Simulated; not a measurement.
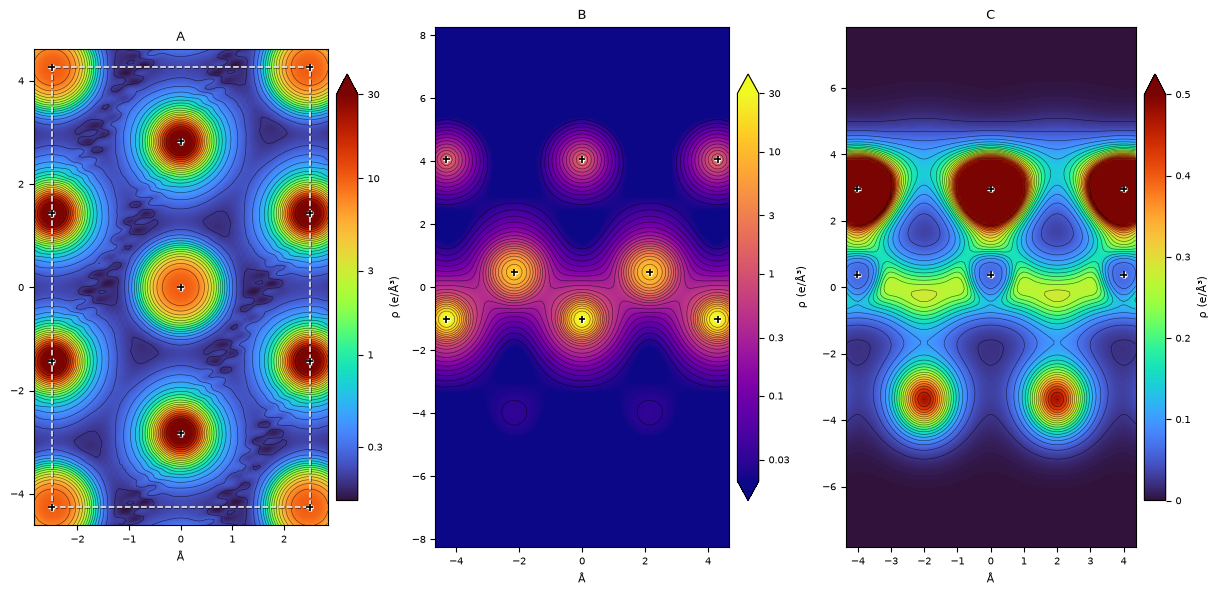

The valence electron density of 3 systems, each on a plane through atoms (crosses mark nuclei in the plane).

Theory: DFT PBEsol, scalar-relativistic, plane waves, PAW.

System 1: In$_{3}$As$_{3}$H (slab), the (010) plane of the calculation cell, a cut from vacuum to vacuum. Relaxed with some atoms or directions held in place (force components of up to 0.4 eV/Å remain); computed without spin polarisation.

```
CELL_PARAMETERS angstrom
4.30449 0.00000 0.00000
0.00000 4.30449 0.00000
0.00000 0.00000 26.60933
ATOMIC_POSITIONS crystal
As 0.00000 0.50000 0.31944
In 0.50000 0.50000 0.37663
As 0.50000 0.00000 0.43382
In 0.00000 0.00000 0.49005
As 0.00000 0.50000 0.54809
In 0.50000 0.50000 0.60353
H 0.50000 0.00000 0.62447
```

System 2: TiGe$_{2}$, the (001) plane of the conventional cell. Space group Fddd; computed without spin polarisation.

```
CELL_PARAMETERS angstrom
2.52266 0.00000 4.30815
7.35739 0.00000 -4.30815
0.00000 8.73253 0.00000
ATOMIC_POSITIONS crystal
Ti 0.25000 0.25000 0.75000
Ti 0.75000 0.25000 0.25000
Ti 0.25000 0.75000 0.25000
Ti 0.75000 0.75000 0.75000
Ti 0.00000 0.00000 0.50000
Ti 0.50000 0.00000 0.00000
Ti 0.00000 0.50000 0.00000
Ti 0.50000 0.50000 0.50000
Ge 0.25000 0.08167 0.25000
Ge 0.75000 0.08167 0.75000
Ge 0.25000 0.58167 0.75000
Ge 0.75000 0.58167 0.25000
Ge 0.25000 0.41833 0.25000
Ge 0.75000 0.41833 0.75000
Ge 0.25000 0.91833 0.75000
Ge 0.75000 0.91833 0.25000
Ge 0.00000 0.16833 0.00000
Ge 0.50000 0.16833 0.50000
Ge 0.00000 0.66833 0.50000
Ge 0.50000 0.66833 0.00000
Ge 0.00000 0.33167 0.50000
Ge 0.50000 0.33167 0.00000
Ge 0.00000 0.83167 0.00000
Ge 0.50000 0.83167 0.50000
```

System 3: AlAs (slab), the (100) plane of the calculation cell, a cut from vacuum to vacuum. Relaxed with some atoms or directions held in place (force components of up to 0.8 eV/Å remain).

```cif
data_structure
_symmetry_space_group_name_H-M 'P 1'
_symmetry_Int_Tables_number 1
_cell_length_a 4.0125
_cell_length_b 4.0125
_cell_length_c 24.3715
_cell_angle_alpha 90.000
_cell_angle_beta 90.000
_cell_angle_gamma 120.000
_cell_volume 339.82
loop_
_atom_site_label
_atom_site_type_symbol
_atom_site_fract_x
_atom_site_fract_y
_atom_site_fract_z
_atom_site_occupancy
As1 As 0.00000 0.00000 0.34877 1
Al1 Al 0.33333 0.66667 0.38237 1
As2 As 0.33333 0.66667 0.48320 1
Al2 Al 0.66667 0.33333 0.51336 1
As3 As 0.66667 0.33333 0.61913 1
Al3 Al 0.00000 0.00000 0.64672 1
```

> Match each panel to its system.

Panel A is system 2, TiGe$_{2}$: the plane holds Ti and Ge. Ti–Ge (2.83 Å): the density is about 0.23 e/Å³ at the midpoint. Panel B is system 1, In$_{3}$As$_{3}$H: the plane holds As, In and H. In–As (2.62 Å): the density is about 0.41 e/Å³ at the midpoint. Panel C is system 3, AlAs: the plane holds Al and As. Al–As (2.58 Å): the density is about 0.36 e/Å³ at the midpoint.

Wall-clock times: PBEsol single point (6 atoms), 3.2 s on 4 threads; PBEsol relaxation (2 runs, 6 to 7 atoms), 37 s to 4.1 min each on 2 threads. They ran on various AMD EPYC and Intel Xeon processors. Launch command of the longest: `dft run input.yaml --threads 2 --pin off --max-ram 5120MiB --backend cpu --events-out ev --progress --plain --runs-dir out`. The times give a sense of scale, and aren't a controlled comparison. The hosts were shared, so the times are rough. The program was a development build.
